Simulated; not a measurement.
System: GeSe, space group Fm-3m (No. 225).

Starting cell:
```cif
data_structure
_symmetry_space_group_name_H-M 'P 1'
_symmetry_Int_Tables_number 1
_cell_length_a 3.9718
_cell_length_b 3.9718
_cell_length_c 3.9718
_cell_angle_alpha 60.000
_cell_angle_beta 60.000
_cell_angle_gamma 60.000
_cell_volume 44.30
loop_
_atom_site_label
_atom_site_type_symbol
_atom_site_fract_x
_atom_site_fract_y
_atom_site_fract_z
_atom_site_occupancy
Se1 Se 0.50000 0.50000 0.50000 1
Ge1 Ge 0.00000 0.00000 0.00000 1
```

Computed with an electronic-structure code: all-electron LAPW DFT, no spin polarisation; energies at scaled volumes of the given cell, shape and fractions fixed, counted from the fit's minimum, third-order Birch-Murnaghan fit. Level: PBE.

k mesh 8×8×8; occupations Fermi–Dirac; smearing width 0.05 eV; potentials all electron LAPW, scalar relativistic; program settings basis error eV/atom 0.0005.

Predict the energy and pressure against volume. The volume takes the values 20.82, 21.27, 21.71, 22.15, 22.59, 23.04, 23.48 Å³/atom.

A third-order Birch–Murnaghan fit gives V0 = 22.70 Å³/atom, B0 = 57.2 GPa and B′ = 4.4. The energy is 32.55 meV/atom at volume 20.82 Å³/atom and 4.46 meV/atom at 23.48 Å³/atom; the lowest computed point is at volume 22.59 Å³/atom (0.10 meV/atom). The pressure falls from 6.00 GPa at volume 20.82 Å³/atom to −1.79 GPa at 23.48 Å³/atom, and changes sign near 22.71 Å³/atom.

| volume (Å³/atom) | energy (meV/atom) | pressure (GPa) |
| --- | --- | --- |
| 20.82 | 32.55 | 6.00 |
| 21.27 | 18.32 | 4.33 |
| 21.71 | 8.45 | 2.83 |
| 22.15 | 2.51 | 1.49 |
| 22.59 | 0.10 | 0.28 |
| 23.04 | 0.85 | −0.80 |
| 23.48 | 4.46 | −1.79 |

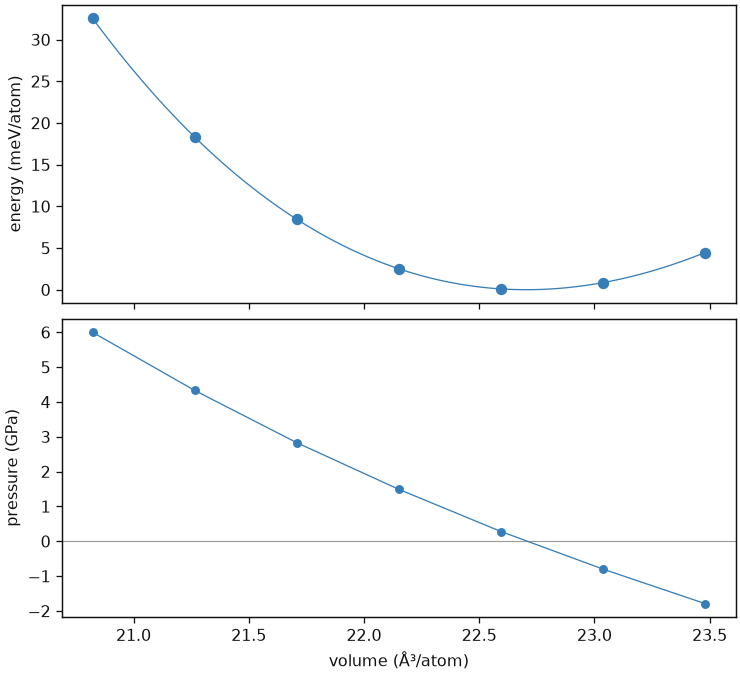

Time and hardware: the PBE equation of state behind this (2 atoms in its input) took 51 s of wall time on one thread of Intel Xeon Platinum 8488C (Sapphire Rapids). The host was shared, and the program was a development build.
